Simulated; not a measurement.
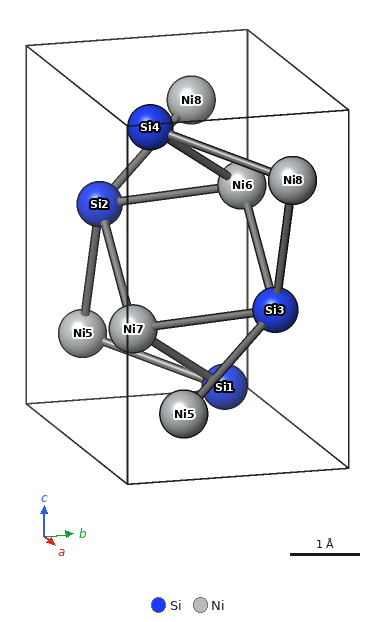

The structure as given in the input (ball-and-stick view of the cell of the calculation, seen slightly off an axis; atoms are numbered from 1 in the order of the input). An atom can appear more than once, as a periodic image. Near neighbours in the periodic cell (some may lie outside the picture): Si has 6 Ni at 2.23 to 2.37 Å; Ni has 6 Si at 2.23 to 2.37 Å.

# What a change does: single-point calculation on NiSi

System: NiSi (8 atoms in the cell).
Method of run 1: DFT PBEsol, scalar-relativistic, plane waves, PAW, no spin polarisation.

The structure derives from an entry of the Crystallography Open Database. Text and figures count atoms from 1; the logs count them from 0 in places.

### Input file, run 1
```yaml
crystal:
  lattice:
    - [5.0878283015, 0.0, 0.0]
    - [0.0, 3.3577715394, 0.0]
    - [0.0, 0.0, 5.3619951941]
  atoms:
    - { symbol: Si, position: [0.3214276689, 0.75, 0.0865554891] }
    - { symbol: Si, position: [0.1785723311, 0.25, 0.5865554891] }
    - { symbol: Si, position: [0.8214276689, 0.75, 0.4134445109] }
    - { symbol: Si, position: [0.6785723311, 0.25, 0.9134445109] }
    - { symbol: Ni, position: [0.0093007299, 0.25, 0.1873863599] }
    - { symbol: Ni, position: [0.4906992701, 0.75, 0.6873863599] }
    - { symbol: Ni, position: [0.5093007299, 0.25, 0.3126136401] }
    - { symbol: Ni, position: [0.9906992701, 0.75, 0.8126136401] }
basis:
  ecutwfc: 420
kpoints:
  mp_grid: { grid: [8, 12, 8] }
hamiltonian:
  xc: pbesol
scf:
  occupations: { method: gaussian, width: 0.15 }
output:
  forces: true
  stress: true
  eigenvalues: true
```

Command:
```bash
dft run input.yaml --threads 2 --pin off --max-ram 5120MiB --backend cpu --events-out ev --progress --plain --runs-dir out
```

Hardware: 2 threads of Intel Xeon @ 2.90GHz (Ice Lake), 32 GiB of memory available, shared host.

### Output, shortened to warnings, some set-up lines, iterations and results (run 1)
```
Basis set: ecut = 420 eV, 1791 PW (Γ), exchange–correlation on 72×48×72 points (8 copies of the dense FFT grid, shifted against one another)
Symmetry: 8 space group operations
k-points: 175 of 768
Initial density: superposition of atomic densities (neutral atoms: chi_scale 0, normalization atom), corrected by the library's trained network
[...]
SCF iter   1: F=—  HF=-25710.539716 eV  |F-HF|=—  |Δ(HF+E_count)|=         —  Δρ=1.58e-2  dr2=1.19e-1  ethr=1.77e-3  ⟨swp⟩=7.1  Hψ=35901  notcnv=0
SCF iter   2: F=—  HF=-25710.520566 eV  |F-HF|=—  |Δ(HF+E_count)|=   1.91e-2  Δρ=3.68e-3  dr2=6.36e-3  ethr=1.35e-4  ⟨swp⟩=2.7  Hψ=18366  notcnv=0  defer=220
SCF iter   3: F=—  HF=-25710.519637 eV  |F-HF|=—  |Δ(HF+E_count)|=   9.29e-4  Δρ=1.10e-3  dr2=6.84e-4  ethr=7.23e-6  ⟨swp⟩=1.3  Hψ=9762  notcnv=0  defer=220
SCF iter   4: F=—  HF=-25710.519458 eV  |F-HF|=—  |Δ(HF+E_count)|=   1.79e-4  Δρ=2.37e-4  dr2=4.69e-5  ethr=7.77e-7  ⟨swp⟩=2.0  Hψ=12874  notcnv=0  defer=220
SCF iter   5: F=—  HF=-25710.519518 eV  |F-HF|=—  |Δ(HF+E_count)|=   6.02e-5  Δρ=4.49e-5  dr2=2.20e-6  ethr=5.33e-8  ⟨swp⟩=2.3  Hψ=13515  notcnv=0  defer=220
SCF iter   6: F=—  HF=-25710.519517 eV  |F-HF|=—  |Δ(HF+E_count)|=   3.28e-7  Δρ=2.15e-5  dr2=3.03e-7  ethr=2.50e-9  ⟨swp⟩=2.0  Hψ=13862  notcnv=0  defer=220
SCF iter   7: F=-25710.519517 eV  HF=-25710.519517 eV  |F-HF|=3.55e-9  |Δ(HF+E_count)|=   2.67e-8  Δρ=4.03e-6  dr2=1.32e-8  ethr=1.14e-10  ⟨swp⟩=9.1  Hψ=38483  notcnv=0
SCF 1 converged in 7 iterations: F = -25710.519517 eV  dr2 = 1.32e-8
SCF converged after 7 iterations
Free energy (F): -25710.519517 eV
Harris-Foulkes:  -25710.519517 eV  (|F-HF|=3.55e-9)
Internal energy: -25710.496635 eV  (E = F + TS)
E sigma→0 (E₀):  -25710.508076 eV
Entropy (-TS):   -0.022883 eV (-2.860 meV/atom)
Fermi energy:    15.685588 eV
--- Per-component energies (eV) ---
  E_band       = -1231.545615
  E_kinetic    = 1322.142657
  E_local      = -17535.400913  (includes V_loc(G=0)·N_el)
  E_nonlocal   = 2639.051356
  E_hartree    = 7542.491476
  E_xc         = -571.243976
  E_vxc        = -643.930463  (∫ρ·V_xc dr)
  E_paw        = -8371.989589  (= ΣΔE_a)
  E_vpaw       = -2098.396273  (= ΣTr[D̂ρ^β])
  E_aug_tail   = 0.002028  (compensation charges beyond the density's cutoff)
  E_ewald      = -10736.465072
  E_core_change = 0.915398  (= ΣΔE_core)
  E_smearing   = -0.022883  (= −TS)
  E_closure    = -0.000000  (closes the sum)
  Σ components = -25710.519517   (vs F -25710.519517, Δ=0.00e0)
--- Forces (eV/Å), atoms counted from 1 ---
  atom   1  Si     0.04668526     0.00000000     0.24217934
  atom   2  Si    -0.04668526    -0.00000000     0.24217934
  atom   3  Si     0.04668526     0.00000000    -0.24217934
  atom   4  Si    -0.04668526    -0.00000000    -0.24217934
  atom   5  Ni     0.09431553     0.00000000    -0.17157802
  atom   6  Ni    -0.09431553     0.00000000    -0.17157802
  atom   7  Ni     0.09431553    -0.00000000     0.17157802
  atom   8  Ni    -0.09431553    -0.00000000     0.17157802
  max |Σ_I F_I| component: 5.55e-17 eV/Å
--- Stress (GPa, compression-positive) ---
        4.255455      -0.000000      -0.000000
       -0.000000       4.593243      -0.000000
       -0.000000      -0.000000      10.120779
  P = ⅓ Tr σ = 6.3232 GPa (63.232 kbar)
```

Run 2 used a changed input.

### The two runs side by side

```csv
quantity,run 1,run 2
outcome,converged,converged
free energy per atom (eV),−3213.8149,−3213.8155
"energy per atom, smearing taken to zero (eV)",−3213.8135,−3213.8142
gap on the mesh (eV),0.00,0.00
pressure (GPa),6.32,−5.14
volume per atom (Å³),11.45,12.16
largest force (eV/Å),0.247,0.177
SCF iterations,7,7
irreducible k-points,175,175
plane waves at Γ,1791,1885
wall time (shared host),20 s,20 s
```

Which change of the input explains these differences?

The change (lines with − go, lines with + come):
```diff
-    - [0.0, 0.0, 5.3619951941]
+    - [0.0, 0.0, 5.6936649999]
```

With the same functional and potentials, run 2 lies 0.5 meV per atom lower. The pressure goes from 6.32 to −5.14 GPa. The largest force goes from 0.247 to 0.177 eV/Å. The volume per atom goes from 11.45 to 12.16 Å³. The number of SCF iterations is the same. The plane waves at Γ go from 1791 to 1885.

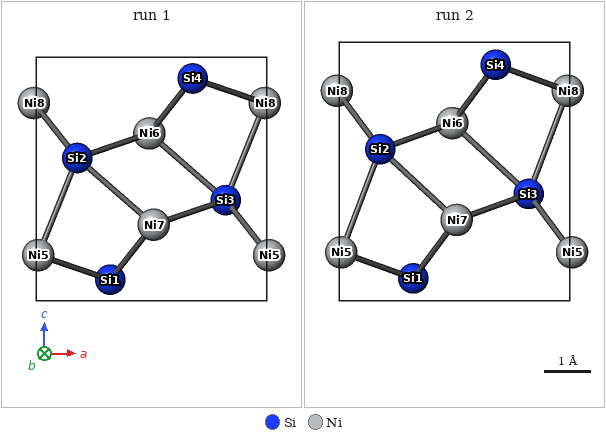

The two input geometries at one scale (ball-and-stick view of the cell of the calculation, along the b axis). The atoms keep their places relative to the cell (all moves are under 0.005 Å). Cell: a stays at 5.088 Å, b stays at 3.358 Å, c 5.362 → 5.694 Å (+6.2 %). Volume +6.2 %. Among the contacts that change: Si1–Ni6 2.307 → 2.430 Å, Si1–Ni8 2.234 → 2.294 Å, Si1–Ni7 2.281 → 2.321 Å, Si1–Ni5 2.373 → 2.381 Å.

### Output, shortened to warnings, some set-up lines, iterations and results (run 2)
```
Basis set: ecut = 420 eV, 1885 PW (Γ), exchange–correlation on 72×48×80 points (8 copies of the dense FFT grid, shifted against one another)
Symmetry: 8 space group operations
k-points: 175 of 768
Initial density: superposition of atomic densities (neutral atoms: chi_scale 0, normalization atom), corrected by the library's trained network
[...]
SCF iter   1: F=—  HF=-25710.545907 eV  |F-HF|=—  |Δ(HF+E_count)|=         —  Δρ=1.63e-2  dr2=1.36e-1  ethr=1.77e-3  ⟨swp⟩=7.0  Hψ=35802  notcnv=0
SCF iter   2: F=—  HF=-25710.525152 eV  |F-HF|=—  |Δ(HF+E_count)|=   2.08e-2  Δρ=3.88e-3  dr2=7.33e-3  ethr=1.54e-4  ⟨swp⟩=2.8  Hψ=18364  notcnv=0  defer=205
SCF iter   3: F=—  HF=-25710.524053 eV  |F-HF|=—  |Δ(HF+E_count)|=   1.10e-3  Δρ=1.09e-3  dr2=6.54e-4  ethr=8.33e-6  ⟨swp⟩=1.3  Hψ=9354  notcnv=0  defer=205
SCF iter   4: F=—  HF=-25710.523870 eV  |F-HF|=—  |Δ(HF+E_count)|=   1.83e-4  Δρ=2.19e-4  dr2=4.01e-5  ethr=7.44e-7  ⟨swp⟩=2.1  Hψ=12943  notcnv=0  defer=205
SCF iter   5: F=—  HF=-25710.523879 eV  |F-HF|=—  |Δ(HF+E_count)|=   9.38e-6  Δρ=5.22e-5  dr2=2.80e-6  ethr=4.56e-8  ⟨swp⟩=2.3  Hψ=14084  notcnv=0  defer=205
SCF iter   6: F=—  HF=-25710.523879 eV  |F-HF|=—  |Δ(HF+E_count)|=   5.94e-7  Δρ=1.76e-5  dr2=2.12e-7  ethr=3.18e-9  ⟨swp⟩=2.1  Hψ=14046  notcnv=0  defer=205
SCF iter   7: F=-25710.523879 eV  HF=-25710.523879 eV  |F-HF|=5.47e-9  |Δ(HF+E_count)|=   2.90e-9  Δρ=4.04e-6  dr2=1.41e-8  ethr=1.14e-10  ⟨swp⟩=9.1  Hψ=38369  notcnv=0
SCF 1 converged in 7 iterations: F = -25710.523879 eV  dr2 = 1.41e-8
SCF converged after 7 iterations
Free energy (F): -25710.523879 eV
Harris-Foulkes:  -25710.523879 eV  (|F-HF|=5.47e-9)
Internal energy: -25710.503204 eV  (E = F + TS)
E sigma→0 (E₀):  -25710.513542 eV
Entropy (-TS):   -0.020675 eV (-2.584 meV/atom)
Fermi energy:    14.536220 eV
--- Per-component energies (eV) ---
  E_band       = -1313.520077
  E_kinetic    = 1310.785379
  E_local      = -17886.260198  (includes V_loc(G=0)·N_el)
  E_nonlocal   = 2640.882895
  E_hartree    = 7680.481350
  E_xc         = -566.017027
  E_vxc        = -637.080935  (∫ρ·V_xc dr)
  E_paw        = -8374.087998  (= ΣΔE_a)
  E_vpaw       = -2102.820797  (= ΣTr[D̂ρ^β])
  E_aug_tail   = 0.002104  (compensation charges beyond the density's cutoff)
  E_ewald      = -10517.205107
  E_core_change = 0.915398  (= ΣΔE_core)
  E_smearing   = -0.020675  (= −TS)
  E_closure    = -0.000000  (closes the sum)
  Σ components = -25710.523879   (vs F -25710.523879, Δ=0.00e0)
--- Forces (eV/Å), atoms counted from 1 ---
  atom   1  Si    -0.08205238     0.00000000    -0.15724011
  atom   2  Si     0.08205238     0.00000000    -0.15724011
  atom   3  Si    -0.08205238     0.00000000     0.15724011
  atom   4  Si     0.08205238     0.00000000     0.15724011
  atom   5  Ni    -0.08231267     0.00000000     0.12433656
  atom   6  Ni     0.08231267     0.00000000     0.12433656
  atom   7  Ni    -0.08231267     0.00000000    -0.12433656
  atom   8  Ni     0.08231267     0.00000000    -0.12433656
  max |Σ_I F_I| component: 0.00e0 eV/Å
--- Stress (GPa, compression-positive) ---
       -3.083974      -0.000000      -0.000000
       -0.000000      -3.598346      -0.000000
       -0.000000      -0.000000      -8.736356
  P = ⅓ Tr σ = -5.1396 GPa (-51.396 kbar)
```

For both runs: The run has no spin polarisation, so a magnetic state may lie lower.
